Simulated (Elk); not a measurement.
**Run report: HfN, field-gradient calculation (part 1 of 2)**

- system: HfN (2 atoms in the cell)
- method: DFT, PBE, all-electron APW+lo, Dirac cores, scalar-relativistic bands, no spin polarisation (Elk 11.2.3 (patched build))

The structure derives from an entry of the Crystallography Open Database. The run did not end well. It belongs to a series of runs on one base structure; here: linear mixing, beta0 = 0.05.

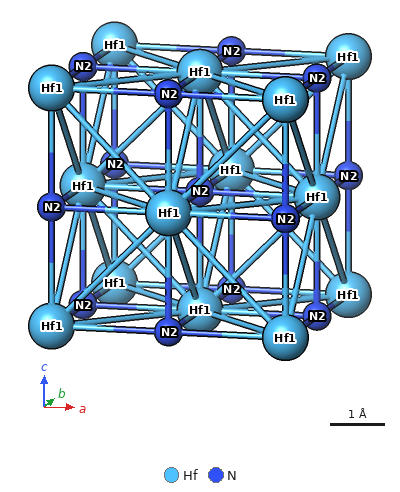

The structure (ball-and-stick view of the cell 4 times as large as that of the calculation, set on its symmetry axes, seen slightly off an axis; atoms are numbered from 1 in the order of the input). Near neighbours in the crystal (not all of them lie inside the picture): Hf has 12 Hf at 3.19 Å and 6 N at 2.26 Å; N has 6 Hf at 2.26 Å.

Input (elk.in):
```
tasks
  0
  110
  115

xctype
  20

rgkmax
  8.0

gmaxvr
  16.0

lmaxapw
  10

lmaxo
  7

lmaxi
  3

nrmtscf
  2.0

nempty
  8

epspot
  1e-06

epsengy
  1e-05

maxscl
  60

hmaxvr
  6.0

lradstp
  4

swidth
  0.0005

mixtype
  0

beta0
  0.05

tforce
  .true.

sppath
  './'

avec
  0.00000000000 4.26889131553 4.26889131553
  4.26889131553 0.00000000000 4.26889131553
  4.26889131553 4.26889131553 0.00000000000

atoms
  2
  'Hf.in'
  1
  0.000000000000 0.000000000000 0.000000000000   0.000 0.000 0.000
  'N.in'
  1
  0.500000000000 0.500000000000 0.500000000000   0.000 0.000 0.000

ngridk
  9 9 9
```

Species file Hf.in:
```
 'Hf'                                       : spsymb
 'hafnium'                                  : spname
  -72.0000                                  : spzn
   325367.3659                              : spmass
  0.235702E-06    2.3800    52.7922    700    : rminsp, rmt, rmaxsp, nrmt
  21                                        : nstsp
   1   0   1   2.00000  T                   : nsp, lsp, ksp, occsp, spcore
   2   0   1   2.00000  T
   2   1   1   2.00000  T
   2   1   2   4.00000  T
   3   0   1   2.00000  T
   3   1   1   2.00000  T
   3   1   2   4.00000  T
   3   2   2   4.00000  T
   3   2   3   6.00000  T
   4   0   1   2.00000  T
   4   1   1   2.00000  T
   4   1   2   4.00000  T
   4   2   2   4.00000  T
   4   2   3   6.00000  T
   4   3   3   6.00000  F
   4   3   4   8.00000  F
   5   0   1   2.00000  F
   5   1   1   2.00000  F
   5   1   2   4.00000  F
   5   2   2   2.00000  F
   6   0   1   2.00000  F
   1                                        : apword
    0.1500   0  F                           : apwe0, apwdm, apwve
   0                                        : nlx
   7                                        : nlorb
   0   2                                    : lorbl, lorbord
    0.1500   0  F                           : lorbe0, lorbdm, lorbve
    0.1500   1  F
   1   2                                    : lorbl, lorbord
    0.1500   0  F                           : lorbe0, lorbdm, lorbve
    0.1500   1  F
   2   2                                    : lorbl, lorbord
    0.1500   0  F                           : lorbe0, lorbdm, lorbve
    0.1500   1  F
   3   2                                    : lorbl, lorbord
    0.1500   0  F                           : lorbe0, lorbdm, lorbve
    0.1500   1  F
   3   2                                    : lorbl, lorbord
    0.1500   0  F                           : lorbe0, lorbdm, lorbve
   -0.5852   0  T
   0   2                                    : lorbl, lorbord
    0.1500   0  F                           : lorbe0, lorbdm, lorbve
   -2.4529   0  T
   1   2                                    : lorbl, lorbord
    0.1500   0  F                           : lorbe0, lorbdm, lorbve
   -1.2221   0  T
```

Species file N.in:
```
 'N'                                        : spsymb
 'nitrogen'                                 : spname
  -7.00000                                  : spzn
   25532.65216                              : spmass
  0.755929E-06    1.5300    34.9411    300    : rminsp, rmt, rmaxsp, nrmt
   4                                        : nstsp
   1   0   1   2.00000  T                   : nsp, lsp, ksp, occsp, spcore
   2   0   1   2.00000  F
   2   1   1   1.00000  F
   2   1   2   2.00000  F
   1                                        : apword
    0.1500   0  F                           : apwe0, apwdm, apwve
   0                                        : nlx
   3                                        : nlorb
   0   2                                    : lorbl, lorbord
    0.1500   0  F                           : lorbe0, lorbdm, lorbve
    0.1500   1  F
   1   2                                    : lorbl, lorbord
    0.1500   0  F                           : lorbe0, lorbdm, lorbve
    0.1500   1  F
   0   2                                    : lorbl, lorbord
    0.1500   0  F                           : lorbe0, lorbdm, lorbve
   -0.6770   0  T
```

Standard output:
```
┌─────────────────────────────────┐
│ Elk code version 11.2.3 started │
└─────────────────────────────────┘

┌──────────────────┐
│ Current task : 0 │
└──────────────────┘

Warning(gndstate): failed to reach self-consistency after 60 loops

Warning(wrtlin): forces by the species files' one radial function for each l
 from d on can be 45 meV/Angstrom off; nxlo 2 with lorbcnd mends it

Warning(gndstate): forces or DFT+U at lmaxo under 8 : 7
 silicon's forces are 2 per cent off at 6: type lmaxo 8 and lmaxapw 10

Warning(gndstate): forces can be off the total's slope: 2 to 8 per cent in diamond at rgkmax 7
 and under, 4e-4 Ha/bohr in iron by PBE: check them with a larger rgkmax

┌────────────────────┐
│ Current task : 110 │
└────────────────────┘

Info(mossbauer):
 Mossbauer parameters written to MOSSBAUER.OUT

┌────────────────────┐
│ Current task : 115 │
└────────────────────┘

Info(writeefg): electric field gradient written to EFG.OUT

┌──────────────────┐
│ Elk code stopped │
└──────────────────┘
```

INFO.OUT (set-up, first and last loops):
```
┌─────────────────────────┐
│ Elk code version 11.2.3 │
└─────────────────────────┘

All units are atomic (Hartree, Bohr, etc.)

┌─────────────────────────────────────────────────┐
│ Ground-state run starting from atomic densities │
└─────────────────────────────────────────────────┘

Lattice vectors :
   0.000000000       4.268891316       4.268891316
   4.268891316       0.000000000       4.268891316
   4.268891316       4.268891316       0.000000000

Reciprocal lattice vectors :
 -0.7359270643      0.7359270643      0.7359270643
  0.7359270643     -0.7359270643      0.7359270643
  0.7359270643      0.7359270643     -0.7359270643

Unit cell volume      :    155.5877103
Brillouin zone volume :    1.594278963

Muffin-tin inner radius fraction :   0.1000000000E-01

Nuclei treated as point charges

Species : 1 (Hf)
 parameters loaded from : Hf.in
 name : hafnium
 nuclear charge    :   -72.00000000
 electronic charge :    72.00000000
 atomic mass :    325367.3659
 muffin-tin radius :    2.380000000
 number of radial points in muffin-tin :   1397
 inner part over the whole radius :   0.9784411026E-02
 number on inner part of muffin-tin    :   1013
 approximate nuclear radius :   0.1000320365E-03
 number of mesh points to nuclear radius :    561
 atomic positions (lattice), magnetic fields (Cartesian) :
  1 :   0.00000000  0.00000000  0.00000000    0.00000000  0.00000000  0.00000000

Species : 2 (N)
 parameters loaded from : N.in
 name : nitrogen
 nuclear charge    :   -7.000000000
 electronic charge :    7.000000000
 atomic mass :    25532.65216
 muffin-tin radius :    1.530000000
 number of radial points in muffin-tin :    597
 inner part over the whole radius :   0.9123906162E-02
 number on inner part of muffin-tin    :    413
 approximate nuclear radius :   0.4939692610E-04
 number of mesh points to nuclear radius :    192
 atomic positions (lattice), magnetic fields (Cartesian) :
  1 :   0.50000000  0.50000000  0.50000000    0.00000000  0.00000000  0.00000000

Total number of atoms per unit cell :    2
Total muffin-tin volume :    71.47269476
 ratio of muffin-tin to unit cell volume :   0.4593723670

Spin treatment :
 spin-unpolarised

Number of Bravais lattice symmetries :   48
Number of crystal symmetries         :   48
Crystal has inversion symmetry
Real symmetric eigensolver will be used

k-point grid :      9     9     9
k-point offset :    0.000000000       0.000000000       0.000000000
k-point set is reduced with full crystal symmetry group
Total number of k-points :       35

Muffin-tin radius times maximum |G+k| :    8.000000000
 using average radius
Maximum |G+k| for APW functions       :    4.092071611
Maximum (1/2)|G+k|²                   :    8.372525036
Maximum |G| for potential and density :    16.00000000
Constant for pseudocharge density :   10
 order of it for each species :   17  17
 order of it for pair densities of each species (exact exchange by exxq0 0: 18) :   17   7
Radial integration step length :    4

G-vector grid sizes :     32    32    32
Number of G-vectors :    10849

Maximum angular momentum used for
 APW functions            :   10
 outer part of muffin-tin :    7
 inner part of muffin-tin :    3

Total nuclear charge    :   -79.00000000
Total core charge       :    48.00000000
Total valence charge    :    31.00000000
Total excess charge     :    0.000000000
Total electronic charge :    79.00000000

Effective Wigner radius, rₛ :   0.7775945290

Number of empty states         :     16
Total number of valence states :     32
Total number of core states    :     48

Third-order local-orbitals added for an l without core states : T
Total number of local-orbitals :     42

Exchange-correlation functional :     20     0     0
 Perdew-Burke-Ernzerhof, Phys. Rev. Lett. 77, 3865 (1996)
 gradient requirement :    1
 generalised gradient approximation (GGA)

Smearing type :    3
 Fermi-Dirac
Smearing width :   0.5000000000E-03
Effective electronic temperature (K) :    157.8875124

Mixing type :    0
 Linear mixing

Kohn-Sham potential initialised from atomic data

┌──────────────────────────────┐
│ Self-consistent loop started │
└──────────────────────────────┘

┌─────────────────┐
│ Loop number : 1 │
└─────────────────┘

Energies :
 Fermi                       :     0.37254772440874
 sum of occupied eigenvalues :     -9254.1679340210
 electron kinetic            :      16939.156517334
 core electron kinetic       :      16394.341000331
 Coulomb                     :     -31775.448954885
 Coulomb potential           :     -25784.756321605
 nuclear-nuclear             :     -1469.4116173186
 electron-nuclear            :     -34854.465395930
 Hartree                     :      4548.4280583632
 Madelung                    :     -18883.070794083
 xc potential                :     -408.56812975049
 exchange                    :     -312.25764556905
 correlation                 :     -4.5828889418503
 electron entropic           :    -0.25344077973632E-04
 total energy                :     -15153.132997406

Density of states at Fermi energy :    30.99628613
 (states/Hartree/unit cell)

Estimated indirect band gap :   0.5999693659E-02
 from k-point 8 to k-point 13
Estimated direct band gap   :   0.5526071262E-01
 at k-point 6

Charges :
 core                        :    48.00000000
 valence                     :    31.00000000
 interstitial                :    3.532188742
 muffin-tins (core leakage)
  species : 1 (Hf)
   atom 1                    :    69.09109814     (  0.8544941878E-05)
  species : 2 (N)
   atom 1                    :    6.376713119     (  0.2856644718E-05)
 total in muffin-tins        :    75.46781126
 total calculated charge     :    78.99891667
 total charge                :    79.00000000
 error                       :   0.1083325369E-02

┌─────────────────┐
│ Loop number : 2 │
└─────────────────┘

Energies :
 Fermi                       :     0.38065468084538
 sum of occupied eigenvalues :     -9254.4280588858
 electron kinetic            :      16940.169583623
 core electron kinetic       :      16394.422373770
 Coulomb                     :     -31776.577141475
 Coulomb potential           :     -25783.216917987
 nuclear-nuclear             :     -1469.4116173186
 electron-nuclear            :     -34858.242375550
 Hartree                     :      4551.0768513932
 Madelung                    :     -18884.968682482
 xc potential                :     -411.38072452175
 exchange                    :     -312.27780627897
 correlation                 :     -4.5856175973782
 electron entropic           :    -0.31250306649516E-04
 total energy                :     -15153.271012979

Density of states at Fermi energy :    35.46668964
 (states/Hartree/unit cell)

Estimated indirect band gap :   0.5537389684E-02
 from k-point 8 to k-point 1
Estimated direct band gap   :   0.5574354070E-01
 at k-point 6

Charges :
 core                        :    48.00000000
 valence                     :    31.00000000
 interstitial                :    3.570201429
 muffin-tins (core leakage)
  species : 1 (Hf)
   atom 1                    :    69.15028014     (  0.8454479463E-05)
  species : 2 (N)
   atom 1                    :    6.279518430     (  0.2883007698E-05)
 total in muffin-tins        :    75.42979857
 total calculated charge     :    78.99896043
 total charge                :    79.00000000
 error                       :   0.1039573227E-02
```

Cost: the Elk run behind this (2 atoms in its input) lasted 1.7 min of wall time on one thread (processor not recorded).
